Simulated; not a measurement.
## A point defect in Ga2O3: an electron-density study

Supercell: a = 6.07 Å, b = 7.50 Å, c = 9.49 Å, α = 91.10°, β = 99.20°, γ = 101.68°.

The calculation used an electronic-structure code, DFT PBE, scalar-relativistic, plane waves, PAW.

Core electrons are frozen (PAW), so the maps are meaningful between the atoms, not at the nuclei.

### 1. The defect

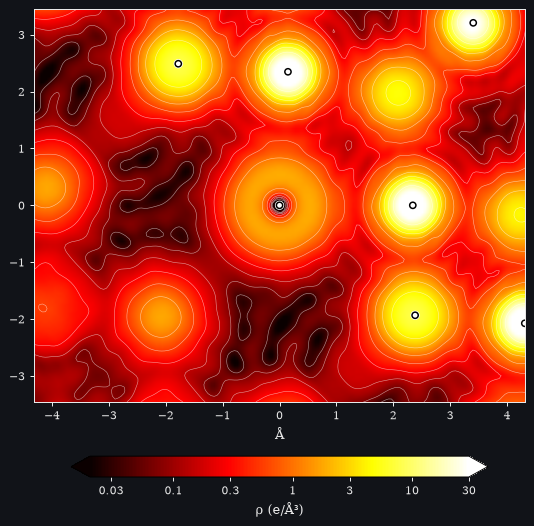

A point defect in Ga2O3, in a 40-site supercell (relaxed): valence pseudo-density, on a plane through the defect site (centre) and two of its neighbours; periodic copies of the defect may show near the edges. Circles mark nuclei.

Host space group C2/m; k mesh 2×2×1, Gaussian smearing of 0.05 eV; spin-polarised. Periodic copies of the defect are only 6.1 Å apart, so its states may overlap. The defect started at one place with small seeded moments; other sites and spin states weren't tried.

Which defect is it: a gallium vacancy, interstitial H or Cl on an oxygen site?

Cl on an oxygen site: the site holds an atom whose density differs from that of its host twins. Counted by group (filled d shells left out), the cell holds 1 valence electron more than the perfect one, and no moment. The electron count is odd, yet no moment remains: both spins share partly filled bands (by smearing, or filled at some k-points only), which isn't shown to be the ground state.

### 2. States near the Fermi level

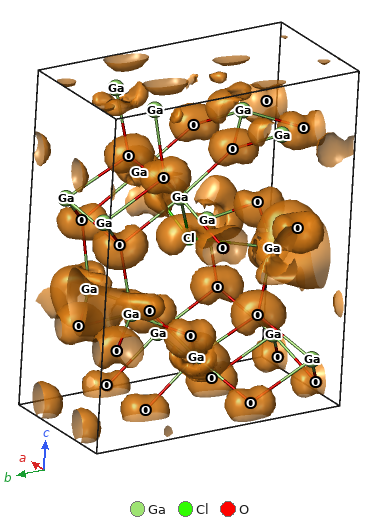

Cl on an oxygen site in Ga2O3 (40-site supercell, relaxed). Density of the Kohn–Sham states between −0.25 and +0.25 eV from the Fermi level, scaled to one electron: orange surface at 0.006 1/Å³, in the supercell (defect at the centre) seen at an oblique angle.

Describe this state.

The state is spread over much of the cell: about 10 % lies on the four atoms within 2.4 Å of the site, out of 40.
- Shares are sums over atomic cells sized by the Bader volumes.
- Projected on a minimal set of atomic orbitals, a measure other than the cells, its character is Ga 4s (35 %), O 2s (25 %) and O 2p (25 %).
- The window holds 1.0 one-electron states a cell.
- The perfect supercell's gap on this k mesh is 2.4 eV (semilocal functionals narrow gaps, and a coarse mesh can miss the band edges).
- The defect cell has no gap at its Fermi level, and these states belong to a host band.

### 3. Changing the charge

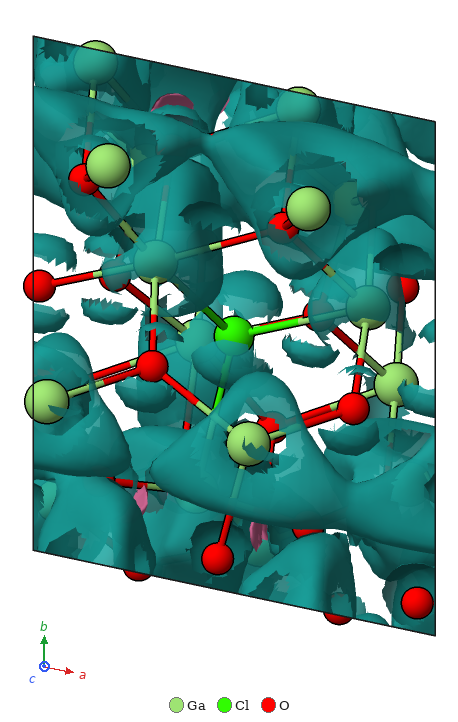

Cl on an oxygen site in Ga2O3 (40-site supercell, charge +1 at the neutral defect's positions). Change of density from the neutral defect, for each electron removed, positive where density is lost: teal surfaces at +0.004 and pink ones at −0.004 1/Å³, in the supercell (defect at the centre) seen along the c axis (the regions close to the nuclei are left out). Cores are masked to 0.8 Å (Ga), 0.7 Å (Cl) and 0.6 Å (O).

Host space group C2/m; k mesh 2×2×1, Gaussian smearing of 0.05 eV; spin-polarised; the charge is compensated by a uniform background, with no correction for the cell's size. The Cl atom has relaxed 0.4 Å away from where it was put; distances are from its end position. Periodic copies of the defect are only 6.1 Å apart, so its states may overlap. The defect started at one place with small seeded moments; other sites and spin states weren't tried.

Where does the charge come from or go?

The map is the change of the whole density, so it holds the host's screening as well as the carrier: about 10 % of it stands above the even share that like atoms far from the site hold, and about 10 % lies on the four atoms within 2.4 Å of the site, out of 40. The largest shares are on one Ga atom 2.4 Å from the site (under 10 %).
- Shares are sums over atomic cells sized by the Bader volumes.
- Neither charge state keeps a moment in this calculation; in the one with an odd electron count both spins share partly filled bands, which isn't shown to be the ground state.
- The neutral cell has no gap at its Fermi level: its highest electrons sit in a partly filled band, so moments needn't be whole; PBE's narrow gaps, its spreading of carriers and the small cell can add to this.

Run times: 85 s (neutral defect), 2.3 s (perfect supercell), 18 s (state densities) and 87 s (charged defect), on 4 threads of AMD EPYC 9R45 96-Core Processor (Zen 5), on a shared host.
